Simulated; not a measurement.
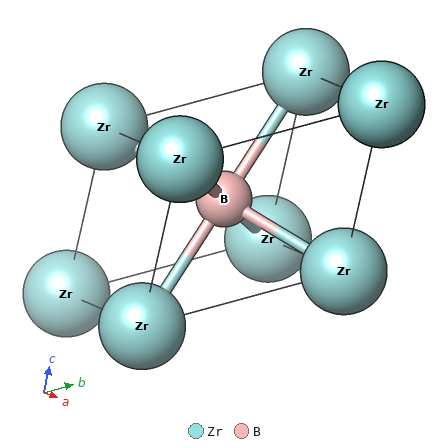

System: ZrB, space group Fm-3m (No. 225). The picture shows the cell.

The given structure:
```
CELL_PARAMETERS angstrom
0.00000 2.32500 2.32500
2.32500 0.00000 2.32500
2.32500 2.32500 0.00000
ATOMIC_POSITIONS crystal
Zr 0.00000 0.00000 0.00000
B 0.50000 0.50000 0.50000
```

Computed with an electronic-structure code: all atoms of one element of a crystal moved along a line, all else fixed, by plane-wave density functional theory with PAW datasets, free energies less that of the undisturbed cell, pressure positive in compression; scalar-relativistic. Level: LDA, no spin polarisation.

- wave cutoff: 420 eV
- k mesh: 18×18×18
- occupations: Gaussian
- smearing width: 0.15 eV
- k shift: (0, 0, 0) (mesh steps)
- start: as given
- moved element: B
- direction: (0, 0, −1) (Cartesian unit vector)

What does the calculation give for the energy change, force along the direction (sum over moved atoms) and pressure against displacement? The displacement takes the values −0.500, −0.250, 0.000, 0.375 Å.

The energy rises on both sides of the starting structure, which is therefore the lowest of these points. The energy change is 1.69 eV/cell at displacement −0.500 Å and 0.86 eV/cell at 0.375 Å; the lowest computed point is at displacement 0.000 Å (0.00 eV/cell), and no other minimum shows among the points. The force along the direction (sum over moved atoms) falls from 8.2 eV/Å at displacement −0.500 Å to −5.3 eV/Å at 0.375 Å, and changes sign near 0.00 Å. The pressure goes from 39.7 GPa at displacement −0.500 Å to 33.5 GPa at 0.375 Å, not monotonically, with a low of 25.3 GPa at 0.000 Å.

| displacement (Å) | energy change (eV/cell) | force along the direction (sum over moved atoms) (eV/Å) | pressure (GPa) |
| --- | --- | --- | --- |
| −0.500 | 1.69 | 8.2 | 39.7 |
| −0.250 | 0.34 | 3.0 | 29.0 |
| 0.000 | 0.00 | 0.0 | 25.3 |
| 0.375 | 0.86 | −5.3 | 33.5 |

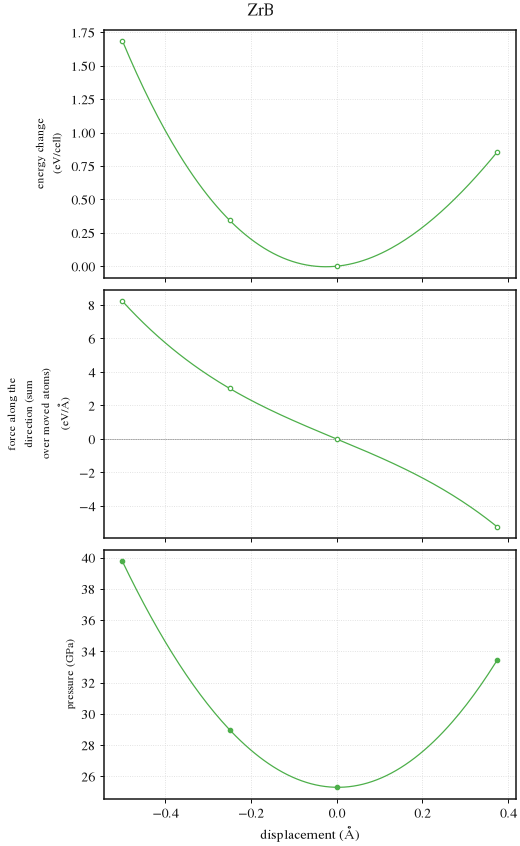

Keep in mind: reference crystal is not relaxed.

Cost: 4 of the runs behind this (LDA single point; inputs of 2 atoms) needed 2.2 to 7.4 s of wall time each, on one thread (processor not recorded). The program was a development build.
